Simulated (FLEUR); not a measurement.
## Energy of MoPt along an even scaling of the cell

System: MoPt (2 atoms in the cell).
Method: Kohn-Sham DFT of a periodic cell, LDA, all-electron, no spin polarisation (FLEUR MaX-R8.1 (later development tree)).

The 5 runs differ only in the geometry, by an even scaling of the cell at fixed fractional positions. The structure derives from a Materials Project entry.

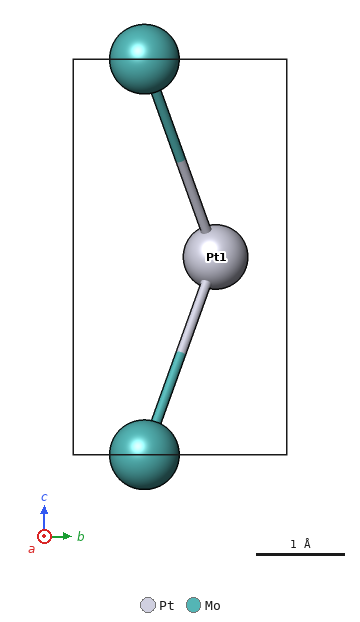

Figure 1. The structure of run 3 (ball-and-stick view of the cell of the calculation, along the a axis; atoms are numbered from 1 in the order of the input). An atom can appear more than once, as a periodic image.

**Input of run 3**
```
<?xml version="1.0" encoding="UTF-8" standalone="no"?>
<fleurInput fleurInputVersion="0.39">
   <comment>
      MoPt                                                                                                
   </comment>
   <calculationSetup>
      <cutoffs Kmax="4.36" Gmax="13.5" GmaxXC="13.5" numbands="0"/>
      <scfLoop itmax="60" minDistance="0.00001" maxIterBroyd="15" imix="Anderson" alpha="0.05" precondParam="0.0" spinf="2.0" sdNocoIR="T"/>
      <coreElectrons ctail="T" frcor="F" kcrel="0" coretail_lmax="0"/>
      <xcFunctional name="vwn" relativisticCorrections="F"/>
      <magnetism jspins="1"/>
      <soc l_soc="F" theta="0.0" phi="0.0" spav="F"/>
      <expertModes spex="0" secvar="F"/>
      <geometryOptimization l_f="F" forcealpha="1.0" forcemix="BFGS" epsdisp="0.00001" epsforce="0.00001"/>
      <ldaU l_linMix="F" mixParam="0.05" spinf="1.0"/>
   </calculationSetup>
   <cell>
      <bzIntegration valenceElectrons="32.0" mode="hist" fermiSmearingEnergy="0.00183747">
         <kPointListSelection listName="default-1"/>
         <!-- k-points included here -->
         <xi:include xmlns:xi="http://www.w3.org/2001/XInclude" href="kpts.xml"> </xi:include>
      </bzIntegration>
      <!-- symmetry operations included here -->
      <xi:include xmlns:xi="http://www.w3.org/2001/XInclude" href="sym.xml"> </xi:include>
      <bulkLattice scale="1.0000000000">
         <bravaisMatrix>
            <row-1>    5.3318145022664432     0.0000000000000000     0.0000000000000000</row-1>
            <row-2>   -2.6659072511332216     4.6174868071077508     0.0000000000000000</row-2>
            <row-3>    0.0000000000000000     0.0000000000000000     8.5549564619631635</row-3>
         </bravaisMatrix>
      </bulkLattice>
   </cell>
   <atomSpecies>
      <species name="Platinum (Pt)" element="Pt" atomicNumber="78">
         <mtSphere radius="2.39" gridPoints="817" logIncrement="0.016"/>
         <atomicCutoffs lmax="10" lnonsphr="10"/>
         <electronConfig flipSpins="F">
            <coreConfig>(1s1/2) (2s1/2) (2p1/2) (2p3/2) (3s1/2) (3p1/2) (3p3/2) (4s1/2) (3d3/2) (3d5/2) (4p1/2) (4p3/2) (4d3/2) (4d5/2) (4f5/2) (4f7/2)</coreConfig>
            <valenceConfig>(5s1/2) (5p1/2) (5p3/2) (6s1/2) (5d3/2) (5d5/2)</valenceConfig>
            <stateOccupation state="(6s1/2)" spinUp="0.500000" spinDown="0.500000"/>
            <stateOccupation state="(5d3/2)" spinUp="1.800000" spinDown="1.800000"/>
            <stateOccupation state="(5d5/2)" spinUp="2.700000" spinDown="2.700000"/>
         </electronConfig>
         <energyParameters s="6" p="6" d="5" f="5"/>
         <lo type="SCLO" l="0" n="5" eDeriv="0"/>
         <lo type="SCLO" l="1" n="5" eDeriv="0"/>
         <lo type="SCLO" l="1" n="5" eDeriv="1"/>
         <lo type="SCLO" l="2" n="5" eDeriv="2"/>
         <lo type="SCLO" l="3" n="5" eDeriv="2"/>
      </species>
      <species name="Molybdenum (Mo)" element="Mo" atomicNumber="42">
         <mtSphere radius="2.25" gridPoints="767" logIncrement="0.017"/>
         <atomicCutoffs lmax="9" lnonsphr="9"/>
         <electronConfig flipSpins="F">
            <coreConfig>(1s1/2) (2s1/2) (2p1/2) (2p3/2) (3s1/2) (3p1/2) (3p3/2) (3d3/2) (3d5/2)</coreConfig>
            <valenceConfig>(4s1/2) (4p1/2) (4p3/2) (5s1/2) (4d3/2) (4d5/2)</valenceConfig>
            <stateOccupation state="(5s1/2)" spinUp="0.500000" spinDown="0.500000"/>
            <stateOccupation state="(4d3/2)" spinUp="1.000000" spinDown="1.000000"/>
            <stateOccupation state="(4d5/2)" spinUp="1.500000" spinDown="1.500000"/>
         </electronConfig>
         <energyParameters s="5" p="5" d="4" f="4"/>
         <lo type="SCLO" l="0" n="4" eDeriv="0"/>
         <lo type="SCLO" l="1" n="4" eDeriv="0"/>
         <lo type="SCLO" l="1" n="4" eDeriv="1"/>
         <lo type="SCLO" l="2" n="4" eDeriv="2"/>
         <lo type="SCLO" l="3" n="4" eDeriv="2"/>
      </species>
   </atomSpecies>
   <atomGroups>
      <atomGroup species="Platinum (Pt)">
         <relPos label="                   1">1.000/3.000 -1.000/3.000 1.000/2.000</relPos>
         <force calculate="T" relaxXYZ="TTT"/>
      </atomGroup>
      <atomGroup species="Molybdenum (Mo)">
         <relPos label="                   2">-1.000/3.000 1.000/3.000 .0000000000</relPos>
         <force calculate="T" relaxXYZ="TTT"/>
      </atomGroup>
   </atomGroups>
   <output dos="F" band="F" slice="F">
      <checks vchk="F" cdinf="F"/>
      <bandDOS minEnergy="-.5*Htr" maxEnergy="0.5*Htr" sigma="0.015" storeEVData="T"/>
      <vacuumDOS vacdos="F" integ="F" star="F" nstars="0" locx1="0.0" locy1="0.0" locx2="0.0" locy2="0.0" nstm="0" tworkf="0.0"/>
      <unfoldingBand unfoldBand="F" supercellX="1" supercellY="1" supercellZ="1"/>
      <plotting iplot="0" polar="F">
         <plot TwoD="T" vec1="  1.0  0.0  0.0" vec2="  0.0  1.0  0.0" vec3="  0.0  0.0  1.0" zero="  0.0  0.0  0.0" file="plot"/>
      </plotting>
      <chargeDensitySlicing numkpt="0" minEigenval="0.0" maxEigenval="0.0" nnne="0" pallst="F"/>
      <specialOutput eonly="F"/>
      <moessbauerParams electricFieldGradient="T" isomerShift="T" coreHyperfine="T" valenceHyperfine="T"/>
      <magneticCircularDichroism mcd="F" energyLo="-10.0" energyUp="0.0"/>
   </output>
  <!-- We include the file relax.xml here to enable relaxations (see documentation) -->
  <xi:include xmlns:xi="http://www.w3.org/2001/XInclude" href="relax.xml"> <xi:fallback/> </xi:include>
</fleurInput>
```

Command:
```bash
inpgen -f crystal.txt -profile fastHighL; fleur_MPI
```

Lattice vectors (Å) and fractional positions of run 3:
```
   2.821475    0.000000    0.000000
  -1.410737    2.443469    0.000000
   0.000000    0.000000    4.527088
Pt  0.333333  0.666667  0.500000
Mo  0.666667  0.333333  0.000000
```

Run 2 has the same physical settings and fractional positions; its lattice vectors (Å) are:
```
   2.783342    0.000000    0.000000
  -1.391671    2.410445    0.000000
   0.000000    0.000000    4.465904
```

**Results, with one run withheld**

```csv
run,volume per atom (Å³),"free energy per atom, from the lowest run given (meV)"
1,14.669,0.00
2,14.981,?
3,15.605,45.74
4,16.230,123.94
5,16.542,174.12
```

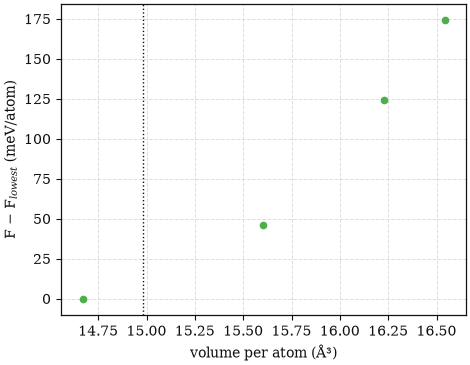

Figure 2. Free energy per atom of the runs given; the dotted line marks run 2.

What should run 2 give?

A quadratic polynomial in V^(−2/3) (the Birch–Murnaghan form), fitted to the 4 runs given, misses them by at most 0.14 meV per atom. With x = V^(−2/3) − 0.15926 Å⁻², it reads F = 59.168 − 16207 x + 1.1076e+06 x² (meV per atom). At run 2 it gives 4.41 meV per atom, and the run itself gives 4.03. The fit has its minimum at 14.709 Å³ per atom, where V d²F/dV² gives 298 GPa. Cell shape and fractional positions are held, so this is the stiffness under even scaling; the relaxed bulk modulus wasn't computed.

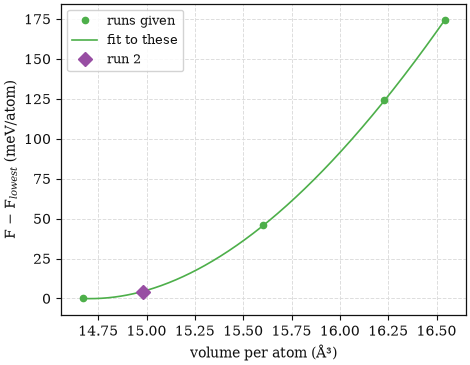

Figure 3. The fit and the withheld run.

**Output (run 2)**
```
Welcome to FLEUR        (www.flapw.de)
      MaX-Release 8.1          (www.max-centre.eu)

 ========== k-point set info ==========
 Selected k-point list: default-1
 k-point list type: mesh
 11 x 11 x 6
 Number of k points: 64

 ------------Calculation Setup---------------------------
 Number of MPI-tasks      :            1
 Number of PE/node        :            1
 Number of OMP-threads    :            1
 Most efficient MPI parallelization for:
           1           2           4           8          16          32          64
 Additional eigenvalue parallelization possible
 Number of basis functions:          370
 Approximate size of matrices (H+S) per k-point:         0.004 GB
 --------------------------------------------------------

 Iteration:     1   Distance:      21.07280316 me/bohr^3

 Iteration:     2   Distance:      17.27188432 me/bohr^3

 Iteration:     3   Distance:      12.11144833 me/bohr^3

 Iteration:     4   Distance:       6.62268607 me/bohr^3

 Iteration:     5   Distance:       4.77865378 me/bohr^3

 Iteration:     6   Distance:       2.90332571 me/bohr^3

 Iteration:     7   Distance:       1.67916448 me/bohr^3

 Iteration:     8   Distance:       0.43021981 me/bohr^3

 Iteration:     9   Distance:       0.26374724 me/bohr^3

 Iteration:    10   Distance:       0.06482022 me/bohr^3

 Iteration:    11   Distance:       0.05478123 me/bohr^3

 Iteration:    12   Distance:       0.00790984 me/bohr^3

 Iteration:    13   Distance:       0.00288892 me/bohr^3

 Iteration:    14   Distance:       0.00044620 me/bohr^3

 Iteration:    15   Distance:       0.00050539 me/bohr^3

 Iteration:    16   Distance:       0.00028905 me/bohr^3

 Iteration:    17   Distance:       0.00011357 me/bohr^3

 Iteration:    18   Distance:       0.00003500 me/bohr^3

 Iteration:    19   Distance:       0.00000689 me/bohr^3

 ********************************************************************
 Run finished successfully
 Stop message:
   all done
 ********************************************************************
```

Notes: Spin–orbit coupling is left out, which matters for Pt.

Timing: 5 timed runs behind this (LDA equation of state; inputs of 2 atoms) needed 86 s to 2.1 min of wall time each (median 1.8 min), on one thread of Intel Xeon Platinum 8375C (Ice Lake). The hosts were shared with other jobs, which can slow a run.
